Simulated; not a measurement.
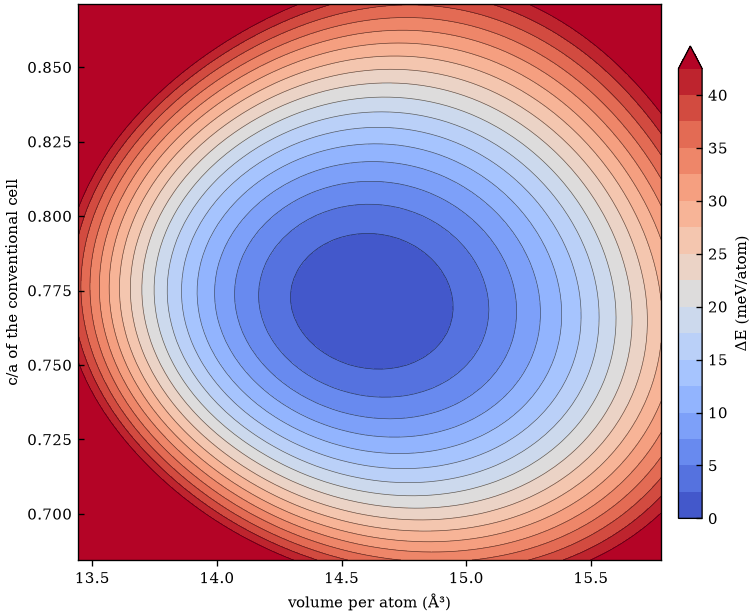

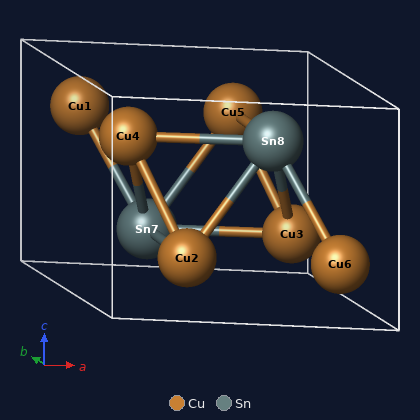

Energy landscape of Cu3Sn (P6_3/mmc, No. 194; 8 atoms in the cell). The energy is mapped over volume and the cell's shape. Coordinates scanned: (1) volume per atom; (2) c/a of the conventional cell. Nothing is relaxed (fractional coordinates fixed). Grid: 11 × 11 points. Points are written as (first, second). Energies: meV/atom, counted from the lowest grid point. All numbers below come from an electronic-structure code, DFT PBE, scalar-relativistic, plane waves, PAW. Settings: cutoff 520 eV, k-mesh 9×9×10 in the order of the run's cell vectors, gaussian smearing 0.15 eV, no spin polarisation.

The picture shows filled contours, one colour for all values above the top of the scale. Between grid points the surface is interpolated. The second picture is the structure at the lowest point

What does the map say about the system?

The lowest grid point is at (14.612 Å³, 0.772). No other kind of well shows on this grid. The highest grid point, (13.443 Å³, 0.684), lies 91.7 meV/atom above the lowest. Round the minimum the two coordinates are weakly coupled (coupling 0.07 in units of the two stiffnesses).

The input of one point:

```yaml
crystal:
  lattice:
    - [5.5913684791, 0.0, 0.0]
    - [-2.7956842396, 4.8422671449, 0.0]
    - [0.0, 0.0, 4.3175287399]
  atoms:
    - { symbol: Cu, position: [0.1552867446, 0.8447132554, 0.75] }
    - { symbol: Cu, position: [0.3105734891, 0.1552867446, 0.25] }
    - { symbol: Cu, position: [0.8447132554, 0.6894265109, 0.25] }
    - { symbol: Cu, position: [0.1552867446, 0.3105734891, 0.75] }
    - { symbol: Cu, position: [0.6894265109, 0.8447132554, 0.75] }
    - { symbol: Cu, position: [0.8447132554, 0.1552867446, 0.25] }
    - { symbol: Sn, position: [0.3333333333, 0.6666666667, 0.25] }
    - { symbol: Sn, position: [0.6666666667, 0.3333333333, 0.75] }
basis:
  ecutwfc: 520.0
kpoints:
  mp_grid: { grid: [9, 9, 10] }
hamiltonian:
  xc: pbe
  pseudopotentials: { kind: paw, paw: { folder: soft_1 } }
scf:
  occupations: { method: gaussian, width: 0.15 }
output:
  forces: true
  stress: true
  eigenvalues: true
```

Each point was launched as `dft run input.yaml --threads 4 --pin off --max-ram 8192MiB --backend cpu --events-out ev --progress --plain --runs-dir out`. Time for the 121 points that were run: 10 min on 4 threads of AMD EPYC 9R45 96-Core Processor (Zen 5) (shared host).
